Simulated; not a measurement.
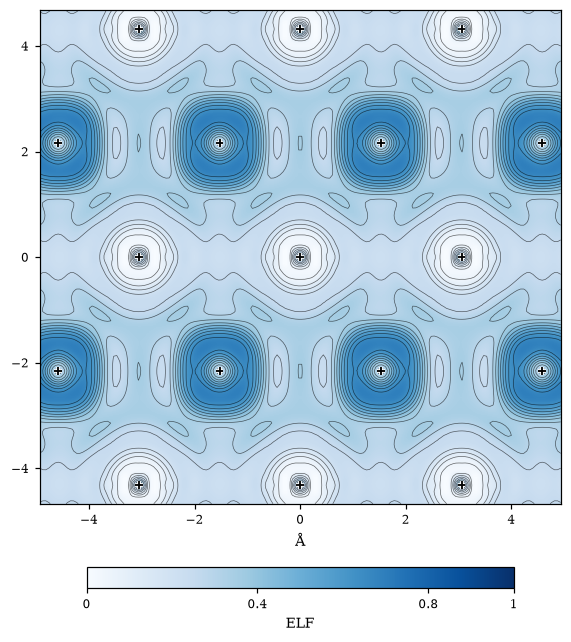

The ELF on a plane through atoms (crosses mark nuclei in the plane).

Theory: DFT PBE, scalar-relativistic, plane waves, PAW.

Candidates:
A. GaCo, a = 2.88 Å, b = 2.88 Å, c = 2.88 Å, α = 90.00°, β = 90.00°, γ = 90.00°. Space group Pm-3m; spin-polarised.
B. LaPd₃, a = 4.23 Å, b = 4.23 Å, c = 4.23 Å, α = 90.00°, β = 90.00°, γ = 90.00°. Space group Pm-3m; computed without spin polarisation.
C. GaIr, a = 3.06 Å, b = 3.06 Å, c = 3.06 Å, α = 90.00°, β = 90.00°, γ = 90.00°. Space group Pm-3m; computed without spin polarisation.

### Which candidate gave the map?

Candidate C: GaIr on the (011̄) plane of the conventional cell, which holds Ga and Ir. Ga–Ir (2.65 Å): the ELF is about 0.35 at the midpoint.

Time and hardware: 3 timed runs behind this (inputs of 2 to 4 atoms) took 28 to 37 s of wall time each, on one thread of Arm Neoverse N1 or Arm Neoverse V2 (where recorded). Some hosts were shared, so the times are rough. The program was a development build.
